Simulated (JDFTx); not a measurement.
# Single-point calculation at one volume of an equation of state of Pt

- system: Pt (Fm-3m, 1 atom in the cell)
- method: Kohn-Sham DFT of a periodic cell, PBEsol, PseudoDojo-SR-PBEsol-0.4.1-standard, no spin polarisation (JDFTx 1.7.0 (patched build))

The structure derives from an entry of the Crystallography Open Database. It belongs to a series of runs on one base structure; here: volume scaled by 1.04.

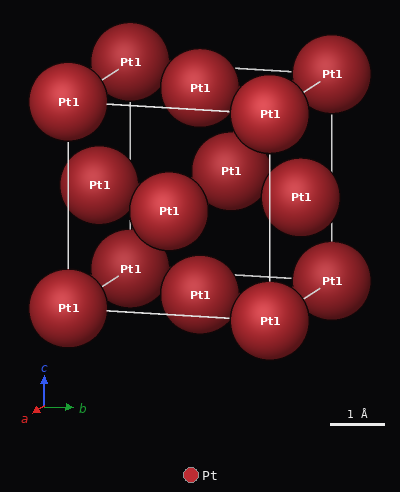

Figure 1. The structure as given in the input (spheres-only view of the cell 4 times as large as that of the calculation, set on its symmetry axes, seen slightly off an axis; atoms are numbered from 1 in the order of the input). An atom can appear more than once, as a periodic image.

## Input
```
lattice Face-Centered Cubic 7.5086539407
coords-type Lattice
ion Pt     0.0000000000     0.0000000000     0.0000000000 1

ion-species pseudo/Pt.upf
elec-cutoff 42
elec-ex-corr gga-PBEsol
kpoint-folding 12 12 12
elec-smearing Fermi 0.0018374661
elec-n-bands 15
electronic-SCF nIterations 100 energyDiffThreshold 1e-09
electronic-minimize nIterations 30 energyDiffThreshold 1e-7
forces-output-coords Cartesian

dump-name run.$VAR
dump End Ecomponents EigStats BandEigs Kpoints Forces Stress
```

Launched with:
```bash
jdftx -c 1 -i Pt.in -o Pt.out
```

## Log
```
*************** JDFTx 1.7.0 (patched build) ***************

Input parsed successfully to the following command list (including defaults):
[... the input with its defaults ...]

---------- Setting up symmetries ----------

Found 48 point-group symmetries of the bravais lattice
Found 48 space-group symmetries with basis
Applied RMS atom displacement 0 bohrs to make symmetries exact.

---------- Initializing the Grid ----------
R =
[            0      3.75433      3.75433  ]
[      3.75433            0      3.75433  ]
[      3.75433      3.75433            0  ]
unit cell volume = 105.834
G =
[  -0.836793   0.836793   0.836793  ]
[   0.836793  -0.836793   0.836793  ]
[   0.836793   0.836793  -0.836793  ]
Minimum fftbox size, Smin = [  32  32  32  ]
Chosen fftbox size, S = [  32  32  32  ]

---------- Exchange Correlation functional ----------
Initalized PBEsol GGA exchange.
Initalized PBEsol GGA correlation.

---------- Setting up pseudopotentials ----------
Width of ionic core gaussian charges (only for fluid interactions / plotting) set to 0

Reading pseudopotential file 'pseudo/Pt.upf':
  'Pt' pseudopotential, 'PBESOL' functional
  Generated using ONCVPSP code by D. R. Hamann
  18 valence electrons, 4 orbitals, 8 projectors, 1001 radial grid points, with lMax = 3
    5S    l: 0   occupation:  2.0   eigenvalue: -3.744084
    5P    l: 1   occupation:  6.0   eigenvalue: -2.059473
    5D    l: 2   occupation:  9.0   eigenvalue: -0.226650
    6S    l: 0   occupation:  1.0   eigenvalue: -0.209389
  Core radius for overlap checks: 1.88 bohrs.

Initialized 1 species with 1 total atoms.

Folded 1 k-points by 12x12x12 to 1728 k-points.

---------- Setting up k-points, bands, fillings ----------
Reduced to 72 k-points under symmetry.
Computing the number of bands and number of electrons
Calculating initial fillings.
nElectrons:  18.000000   nBands: 15   nStates: 72

----- Setting up reduced wavefunction bases (one per k-point) -----
average nbasis = 1375.448 , ideal nbasis = 1375.923

---------- Setting up ewald sum ----------
Optimum gaussian width for ewald sums = 1.913967 bohr.
Real space sum over 2197 unit cells with max indices [  6  6  6  ]
Reciprocal space sum over 2197 terms with max indices [  6  6  6  ]

---------- Allocating electronic variables ----------
Initializing wave functions:  linear combination of atomic orbitals
Note: number of bands (15) exceeds available atomic orbitals (10)
Pt pseudo-atom occupations:   s ( 2 0 )  p ( 6 )  d ( 10 )
	FillingsUpdate:  mu: +0.709303544  nElectrons: 18.000000
LCAOMinimize: Iter:   0  F: -121.1273957543154012  |grad|_K:  4.873e-03  alpha:  1.000e+00
	FillingsUpdate:  mu: +0.816157685  nElectrons: 18.000000
LCAOMinimize: Iter:   1  F: -121.2302756101897359  |grad|_K:  3.408e-05  alpha:  5.275e-01  linmin:  1.409e-01  cgtest: -6.936e-01
	FillingsUpdate:  mu: +0.816226104  nElectrons: 18.000000
[... 5 lines of inner loops ...]
LCAOMinimize: Encountered beta<0, resetting CG.
	FillingsUpdate:  mu: +0.815659488  nElectrons: 18.000000
LCAOMinimize: Iter:   5  F: -121.2302825745373553  |grad|_K:  5.236e-09  alpha:  6.167e-01  linmin:  9.772e-02  cgtest: -4.499e-01
LCAOMinimize: Converged (|Delta F|<1.000000e-06 for 2 iters).

-------- Electronic minimization -----------
Will mix electronic density at each iteration.
	FillingsUpdate:  mu: +0.815659488  nElectrons: 18.000000
	FillingsUpdate:  mu: +0.814656535  nElectrons: 18.000000
SCF: Cycle:  0   F: -121.245658337750484   dF: -1.538e-02   |Residual|: 2.021e-02   |deigs|: 8.384e-01
	FillingsUpdate:  mu: +0.816847272  nElectrons: 18.000000
SCF: Cycle:  1   F: -121.245843670844465   dF: -1.853e-04   |Residual|: 8.975e-03   |deigs|: 6.552e-03
	FillingsUpdate:  mu: +0.817102710  nElectrons: 18.000000
SCF: Cycle:  2   F: -121.245850788615087   dF: -7.118e-06   |Residual|: 2.101e-03   |deigs|: 7.539e-04
	FillingsUpdate:  mu: +0.816750448  nElectrons: 18.000000
SCF: Cycle:  3   F: -121.245852230282750   dF: -1.442e-06   |Residual|: 4.850e-04   |deigs|: 3.935e-04
	FillingsUpdate:  mu: +0.816855462  nElectrons: 18.000000
SCF: Cycle:  4   F: -121.245852351067086   dF: -1.208e-07   |Residual|: 2.802e-04   |deigs|: 1.884e-04
	FillingsUpdate:  mu: +0.816815215  nElectrons: 18.000000
SCF: Cycle:  5   F: -121.245852418401626   dF: -6.733e-08   |Residual|: 2.744e-05   |deigs|: 1.570e-04
	FillingsUpdate:  mu: +0.816815674  nElectrons: 18.000000
SCF: Cycle:  6   F: -121.245852425189454   dF: -6.788e-09   |Residual|: 1.120e-05   |deigs|: 8.942e-05
	FillingsUpdate:  mu: +0.816817319  nElectrons: 18.000000
SCF: Cycle:  7   F: -121.245852427233871   dF: -2.044e-09   |Residual|: 1.687e-05   |deigs|: 9.652e-05
	FillingsUpdate:  mu: +0.816815543  nElectrons: 18.000000
SCF: Cycle:  8   F: -121.245852427959051   dF: -7.252e-10   |Residual|: 4.435e-06   |deigs|: 2.005e-04
	FillingsUpdate:  mu: +0.816815255  nElectrons: 18.000000
SCF: Cycle:  9   F: -121.245852428076233   dF: -1.172e-10   |Residual|: 7.879e-06   |deigs|: 1.094e-04
SCF: Converged (|Delta E|<1.000000e-09 for 2 iters).

Setting wave functions to eigenvectors of Hamiltonian

# Stress tensor in Cartesian coordinates [Eh/a0^3]:
[  0.000377942            0            0  ]
[            0  0.000377942            0  ]
[            0            0  0.000377942  ]

# Ionic positions in lattice coordinates:
ion Pt   0.000000000000000   0.000000000000000   0.000000000000000 1

# Forces in Cartesian coordinates:
force Pt  -0.000000000000000   0.000000000000000  -0.000000000000000 1

# Energy components:
   Eewald =      -98.9188823818925016
       EH =       19.6100640317314117
     Eloc =      -72.7771536086307975
      Enl =        7.9156882114412976
      Exc =      -23.6249454311367799
 Exc_core =        9.3103478000758617
       KE =       37.2396224863969607
-------------------------------------
     Etot =     -121.2452588920145331
       TS =        0.0005935360617056
-------------------------------------
        F =     -121.2458524280762333

IonicMinimize: Iter:   0  F: -121.245852428076233  |grad|_K:  0.000e+00
IonicMinimize: Converged (|grad|_K<1.000000e-04).

#--- Lowdin population analysis ---
# oxidation-state Pt +0.147

Dumping 'run.eigStats' ...
	eMin: -2.805268 at state 0 ( [ +0.000000 +0.000000 +0.000000 ] spin 0 )
	HOMO: +0.816614 at state 67 ( [ +0.166667 +0.416667 -0.416667 ] spin 0 )
	mu  : +0.816815
	LUMO: +0.816855 at state 60 ( [ +0.083333 +0.416667 +0.500000 ] spin 0 )
	eMax: +1.826747 at state 6 ( [ +0.000000 +0.000000 +0.500000 ] spin 0 )
	HOMO-LUMO gap: +0.000241
	Optical gap  : +0.004315 at state 39 ( [ +0.000000 +0.416667 +0.416667 ] spin 0 )
Done!
```

## Key numbers

```json
{"quantity": "outcome", "value": "converged"}
{"quantity": "space group (tolerance 0.01 Å)", "value": "Fm-3m (225)"}
{"quantity": "electrons treated", "value": "18"}
{"quantity": "free energy", "value": "−3299.2677 eV"}
{"quantity": "Fermi energy", "value": "22.227 eV"}
{"quantity": "gap on the k-point mesh", "value": "none (metallic)"}
{"quantity": "pressure", "value": "−11.12 GPa"}
{"quantity": "largest force (length of the vector)", "value": "under 0.001 eV/Å"}
{"quantity": "hardware", "value": "1 thread of Intel Xeon (Granite Rapids), 128 GiB of memory available, shared host"}
{"quantity": "wall time", "value": "19 s"}
{"quantity": "peak memory", "value": "0.11 GiB"}
```

## Remarks

Spin–orbit coupling is left out, which matters for Pt. The cell is under a tension of 11.1 GPa at this level, so it is not at its volume of zero pressure.
